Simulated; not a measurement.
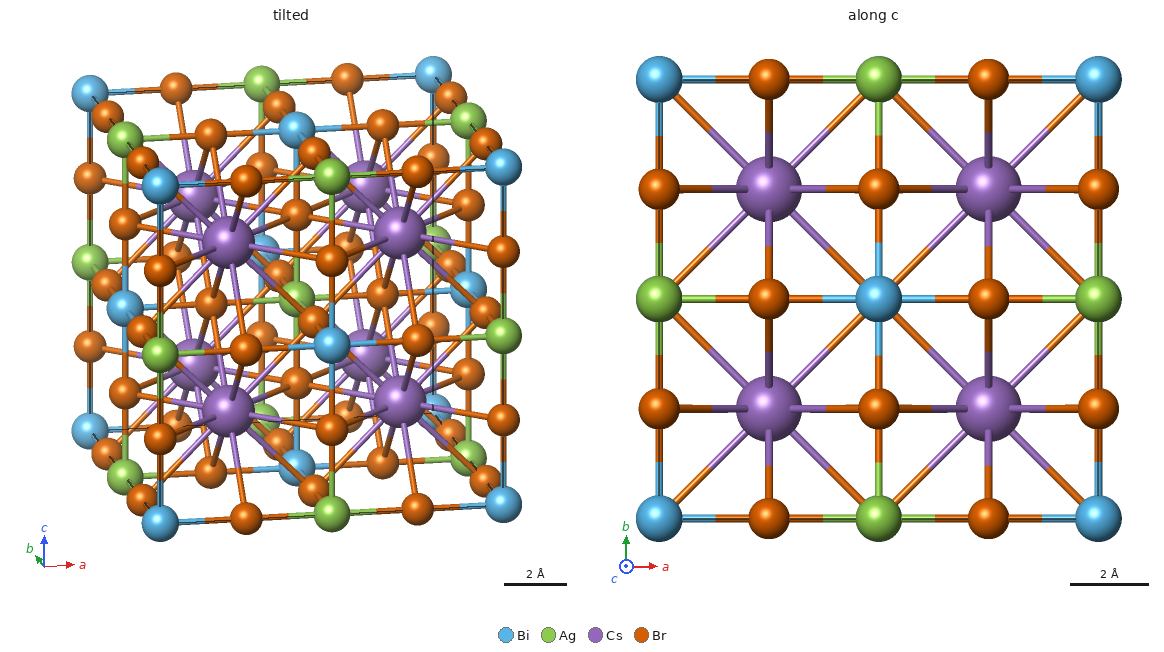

The crystal in a ball-and-stick representation, seen slightly off an axis and along the c axis. The outline marks the conventional unit cell. Cell: a = 11.35 Å, b = 11.35 Å, c = 11.35 Å, α = 90.00°, β = 90.00°, γ = 90.00°.

Provenance: a measured structure from the Crystallography Open Database, scaled to 103.1 % of the listed volume; not relaxed. It went into a calculation with the program.

State composition, symmetry and coordination.

The formula is Cs2AgBiBr6. It belongs to space group Fm-3m (No. 225) and has a face-centred cubic lattice. The arrangement is known as double perovskite (elpasolite, K₂NaAlF₆ type). Cell content: 8 Cs, 4 Ag, 4 Bi, 24 Br, that is 4 formula units. Bi is linked to six Br in an octahedral arrangement at about 2.8 Å. Each Ag is bonded to six Br in an octahedral arrangement at about 2.8 Å. Each Cs is bonded to twelve Br in a cuboctahedral arrangement at about 4.0 Å. The coordination shell of Br holds four Cs, one Ag and one Bi in a distorted octahedral arrangement (about 4.0 Å to Cs, 2.8 Å to Ag, 2.8 Å to Bi). The bonds build a three-dimensional framework.

Method used: DFT, PAW plane waves, PBE. It ran with wavefunction cutoff 420 eV, k-points about 0.24 Å⁻¹ apart, Fermi-Dirac smearing of 0.023 eV, no spin polarisation.

Metal or not?

A semiconductor at this level, with a gap of 1.30 eV on the k-mesh.

State the Bader charges by element.

Cs +0.87 e; Ag +0.50 e; Bi +1.39 e; Br -0.61 e.

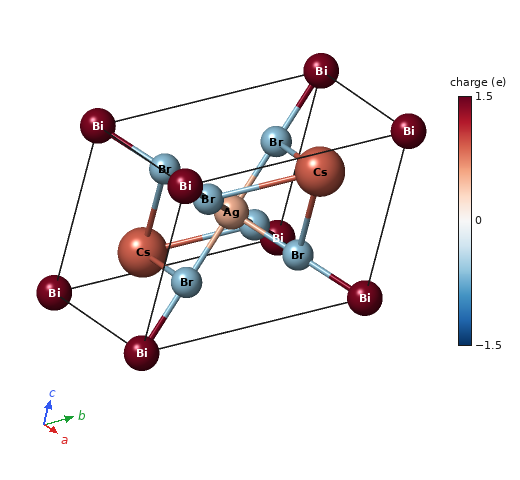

The atoms coloured by those charges. The run's cell of 10 atoms is drawn, so axes and origin can differ from the first picture.

Has the structure come to rest?

No. The largest force is 0.18 eV/Å, on Br. The pressure is 1.0 GPa, so the cell would expand.

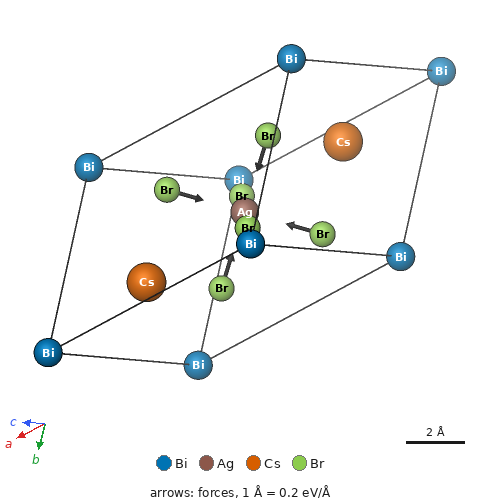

The forces as arrows. The run's cell of 10 atoms is drawn, so axes and origin can differ from the first picture.

Cost: the run behind this (10 atoms in its input) needed 81 s on one thread (processor not recorded). The program was a development build.
